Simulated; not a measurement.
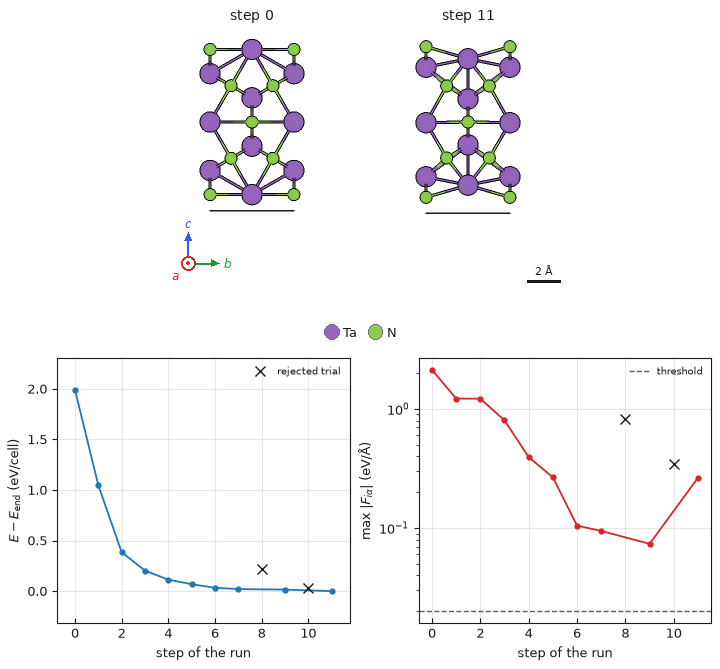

First and last geometry of a relaxation of a slab of composition TaN (cut from the P6/mmm phase), with the history of the run. Style: ball-and-stick. Shown: the 3 × 1 repeat of the cell, outlined in the plane, without the vacuum, along the a axis.

Case: (1 0 0) slab, atoms relaxed. The slab is the (1 0 0) face of TaN.

All numbers below come from DFT PBEsol, scalar-relativistic, plane waves, PAW.

The input:
```yaml
crystal:
  lattice:
    - [2.903587385, 0.0, 0.0]
    - [0.0, 5.2050894086, 0.0]
    - [0.0, 0.0, 24.0154793137]
  atoms:
    - { symbol: Ta, position: [0.0, 0.5, 0.3122985763] }
    - { symbol: "N", position: [0.0, 0.0, 0.3122985763] }
    - { symbol: Ta, position: [0.5, 0.0, 0.3748657176] }
    - { symbol: "N", position: [0.0, 0.25, 0.4061492882] }
    - { symbol: "N", position: [0.0, 0.75, 0.4061492882] }
    - { symbol: Ta, position: [0.5, 0.5, 0.4374328588] }
    - { symbol: Ta, position: [0.0, 0.0, 0.5] }
    - { symbol: "N", position: [0.0, 0.5, 0.5] }
    - { symbol: Ta, position: [0.5, 0.5, 0.5625671412] }
    - { symbol: "N", position: [0.0, 0.75, 0.5938507118] }
    - { symbol: "N", position: [0.0, 0.25, 0.5938507118] }
    - { symbol: Ta, position: [0.5, 0.0, 0.6251342824] }
    - { symbol: Ta, position: [0.0, 0.5, 0.6877014237] }
    - { symbol: "N", position: [0.0, 0.0, 0.6877014237] }
basis:
  ecutwfc: 420
kpoints:
  mp_grid: { grid: [12, 7, 1] }
hamiltonian:
  xc: pbesol
scf:
  occupations: { method: gaussian, width: 0.1 }
output:
  forces: true
  eigenvalues: true
  write_density: true
  write_potential: true
  elf: true
  volumetric_format: npy
relax:
  adjacent_minimum: "off"
  f_tol: 0.02
  max_steps: 60
efield:
  axis: 3
  dipole_correction: true
  ramp_width: 0.04
```

Run as
```bash
dft run input.yaml --threads 1 --pin off --max-ram 2560MiB --backend cpu --events-out ev --progress --plain --runs-dir out
```

> What do the curves and the structures tell?

The run was cut off at its time limit before the relaxation converged, so the last structure is only a point on the way. Over 9 accepted moves (11 points after the start) the energy falls by 1.989 eV per cell of the calculation. Largest force component: 2.1 eV/Å at the start, 0.26 eV/Å at the end. The line search rejected the trial steps at points 8, 10 of the run, counted from 0. The largest move relative to the layer's centre is that of Ta1, 0.59 Å along the normal (+c). By element the largest moves are Ta 0.59 Å, N 0.17 Å. The cell doesn't change. Near-neighbour distances that change, for instance: N10–Ta13 2.603 → 2.143 Å, Ta1–Ta6 3.337 → 2.888 Å, Ta7–Ta12 3.337 → 3.739 Å, Ta3–Ta7 3.337 → 3.658 Å. Among the angles between lasting bonds that change: Ta1–N2–Ta1 180.0° → 147.6°, Ta1–N2–Ta3 90.0° → 79.4°, Ta7–N10–Ta12 90.0° → 99.9°. The run took 46 min on 1 thread of Intel(R) Xeon(R) Processor @ 2.50GHz (Skylake/Cascade Lake), on a shared host, peak memory 0.87 GiB.
